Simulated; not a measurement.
```
CELL_PARAMETERS angstrom
4.01255 0.00000 0.00000
0.00000 4.01255 0.00000
0.00000 0.00000 26.09325
ATOMIC_POSITIONS crystal
As 0.00000 0.50000 0.32575
Al 0.50000 0.50000 0.38012
As 0.50000 0.00000 0.43449
Al 0.00000 0.00000 0.48632
As 0.00000 0.50000 0.54424
Al 0.50000 0.50000 0.59465
Br 0.50000 0.50000 0.68044
```

Relaxed with some atoms or directions held in place (force components of up to 0.5 eV/Å remain); spin-polarised.

Level of theory: DFT PBEsol, scalar-relativistic, plane waves, PAW.

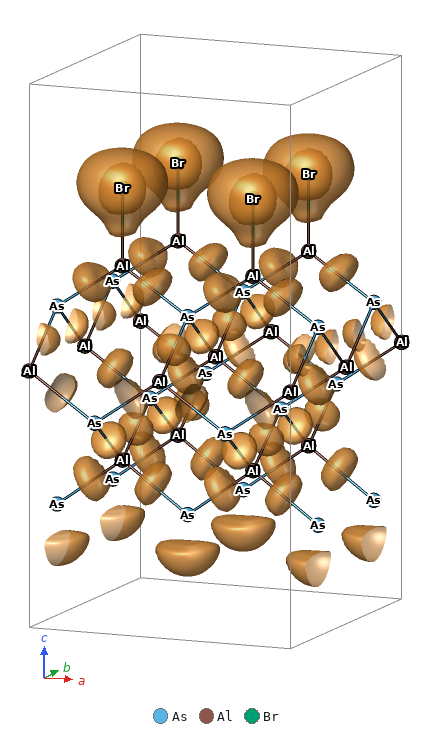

Al$_{3}$As$_{3}$Br (slab). Isosurface of the electron localisation function at 0.8 (orange), seen slightly off an axis. Only the valence region is drawn (cores and ρ < 0.01 e/Å³ removed). Sticks mark near contacts.

Q: What do the ELF domains correspond to?

A: The ELF exceeds this value in ten regions between bonded Al–As atoms, one lobe on As, pointing away from the bonds (lone pairs) and one region wrapped around Br (its valence shell), counted in one cell of 7 atoms. Counts are for one cell; the picture repeats the cell along the surface. Along the contacts the grid gives the following. Al–Br (2.24 Å): the ELF is about 0.85 at the midpoint. Al–As (2.40 Å): the ELF peaks at about 0.90 between the atoms.

The PBEsol relaxation behind this (7 atoms in its input) took 3.8 min on 2 threads of Arm Neoverse V2, with a peak memory of 0.84 GiB. Command: `dft run input.yaml --threads 2 --pin off --max-ram 5120MiB --backend cpu --events-out ev --progress --plain --runs-dir out`. The host was shared, and the program was a development build.
